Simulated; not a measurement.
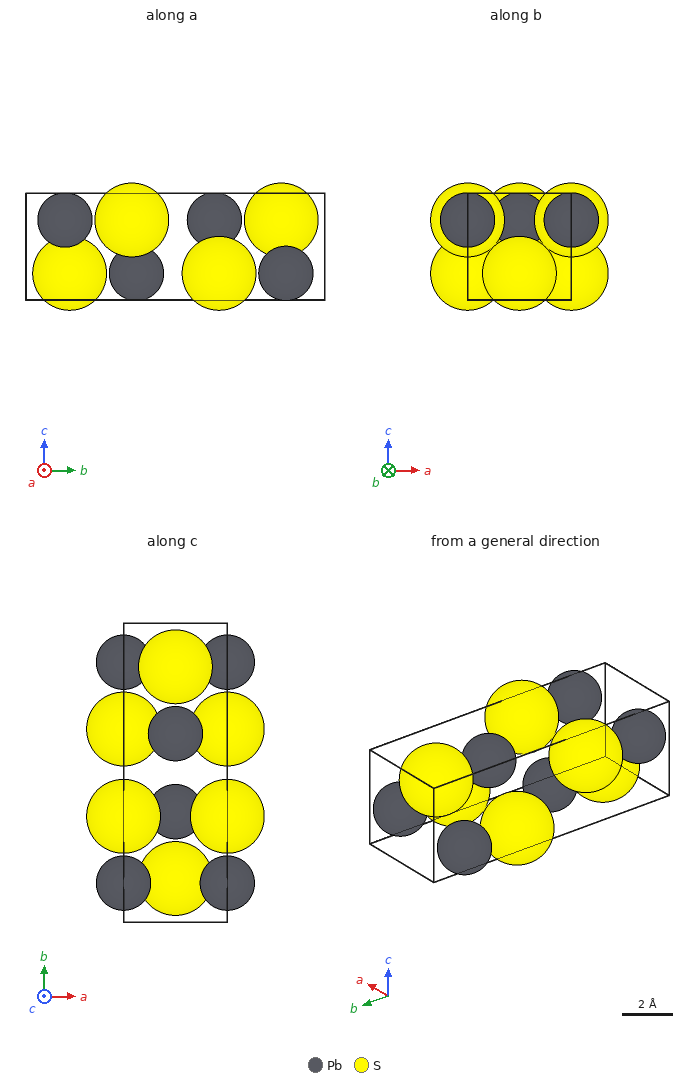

Drawn in the space-filling manner and seen along the a axis, along the b axis, along the c axis and from a general direction. The frame is the conventional unit cell; atoms at its boundary are shown with their periodic copies.

Size of the cell: a = 4.160 Å, b = 11.983 Å, c = 4.279 Å, α = 90.00°, β = 90.00°, γ = 90.00°.

Work out the formula from the picture.

PbS. The cell holds 4 Pb, 4 S, counting shared atoms by their share.

Which of the Bravais lattices applies?

Base-centred orthorhombic.

What space-group symmetry does the structure have?

Cmcm (No. 63), with Pb on 4c and S on 4c.

The structure comes from a structure listed in the Materials Project. The atoms were relaxed in a fixed cell with DFT, r2SCAN, plane-wave PAW, scalar-relativistic.

Run time: the run behind this (4 atoms in its input) took 2.4 min of wall time on one thread of Arm Neoverse V2, with a peak memory of 1 GiB. The host was shared, so the time is rough. The program was a development build.
